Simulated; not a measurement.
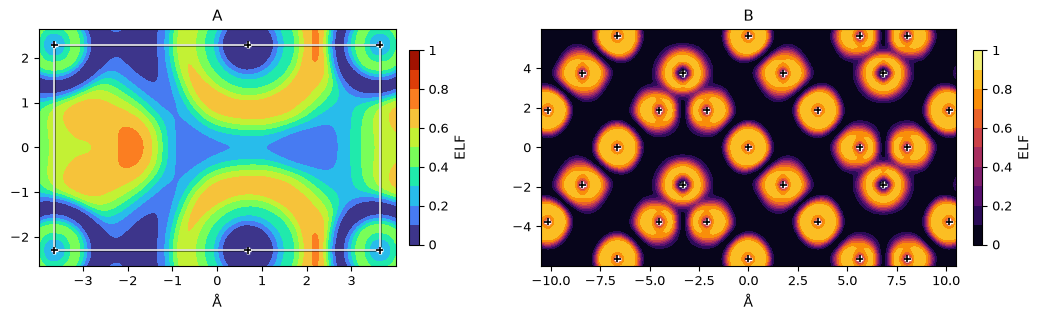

The electron localisation function of 2 systems, each on a plane through atoms (crosses mark nuclei in the plane).

All numbers below come from DFT PBE, scalar-relativistic, plane waves, PAW.

System 1: Mg₃Sb₂, the (11̄0) plane of the conventional cell. Space group P-3m1.

```
Mg Sb
1.0
     4.59387    0.00000    0.00000
    -2.29693    3.97841    0.00000
     0.00000    0.00000    7.27428
Mg Sb
3 2
Direct
  0.33333 0.66667 0.63196
  0.66667 0.33333 0.36804
  0.00000 0.00000 0.00000
  0.33333 0.66667 0.22563
  0.66667 0.33333 0.77437
```

System 2: K₂SO₃, the (110) plane of the conventional cell. Space group P6₃/mmc; started from the MAX phase (312)_194 prototype, which need not be the ambient phase; spin-polarised.

```
CELL_PARAMETERS angstrom
3.25903 0.00000 0.00000
-1.62952 2.82241 0.00000
0.00000 0.00000 20.30571
ATOMIC_POSITIONS crystal
K 0.33333 0.66667 0.91355
K 0.66667 0.33333 0.41355
K 0.66667 0.33333 0.08645
K 0.33333 0.66667 0.58645
S 0.00000 0.00000 0.25000
S 0.00000 0.00000 0.75000
O 0.00000 0.00000 0.50000
O 0.00000 0.00000 0.00000
O 0.33333 0.66667 0.30936
O 0.66667 0.33333 0.80936
O 0.66667 0.33333 0.69064
O 0.33333 0.66667 0.19064
```

Question: Match each panel to its system.

Answer: Panel A is system 1, Mg₃Sb₂: the plane holds Mg and Sb. Mg–Sb (2.96 Å): the ELF peaks at about 0.70 in the valence shell of Sb, 1.5 Å from its nucleus, and is about 0.70 at the midpoint. Panel B is system 2, K₂SO₃: the plane holds K, S and O. K–O (2.57 Å): the ELF is about 0.05 at the midpoint; no localised pair shows between them.

Timing: of two timed runs behind this (PBE cell relaxation; inputs of 5 to 12 atoms), the shorter needed 66 s of wall time and the longer 7.7 min, on one thread of Arm Neoverse V1 or Intel Xeon 6975P-C (Granite Rapids). Launch command: `dft run input.yaml --threads 1 --pin off --max-ram 2560MiB --backend cpu --events-out ev --progress --plain --runs-dir out`. The hosts were shared, so the times are rough. The program was a development build.
